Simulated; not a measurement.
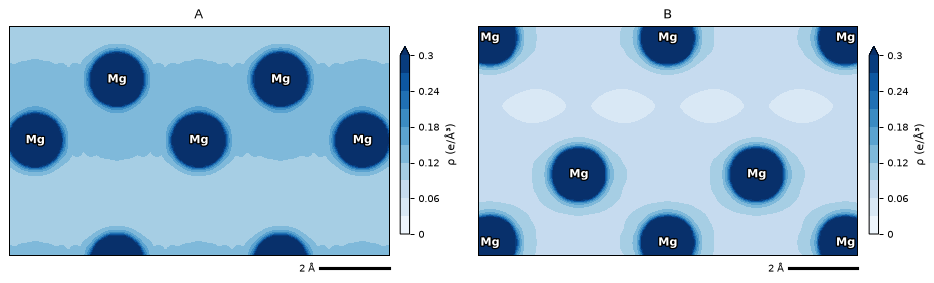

Mg. The valence charge density (pseudo) of two cells that differ in size and shape, on the (110) plane of each (indices in the axes of the calculation cell), at one length scale and on one colour scale: B has 27.1 Å³ an atom and A 19.7.

Space group P6₃/mmc.

The calculation used DFT PBEsol, scalar-relativistic, plane waves, PAW.

The larger cell:

```yaml
crystal:
  lattice:
    - [3.46601, 0.00000, 0.00000]
    - [-1.73301, 3.00166, 0.00000]
    - [0.00000, 0.00000, 5.21033]
  atoms:
    - { symbol: Mg, position: [0.33333, 0.66667, 0.25000] }
    - { symbol: Mg, position: [0.66667, 0.33333, 0.75000] }
```

The smaller cell: a = 3.081 Å, b = 3.081 Å, c = 4.794 Å, α = 90.00°, β = 90.00°, γ = 120.00°.

What does the compression do to the bonding and the properties?

Answer. From the larger cell to the smaller, the shortest Mg–Mg contact goes from 3.29 to 2.98 Å, and the density at its midpoint from 0.09 to 0.12 e/Å³; the pressure goes from −4.6 to 7 GPa.

Time and hardware: of two timed runs behind this (PBEsol single point; inputs of 2 atoms), the shorter needed 8.1 s of wall time and the longer 11 s, on one thread of Arm Neoverse V1. The hosts were shared, so the times are rough. The program was a development build.
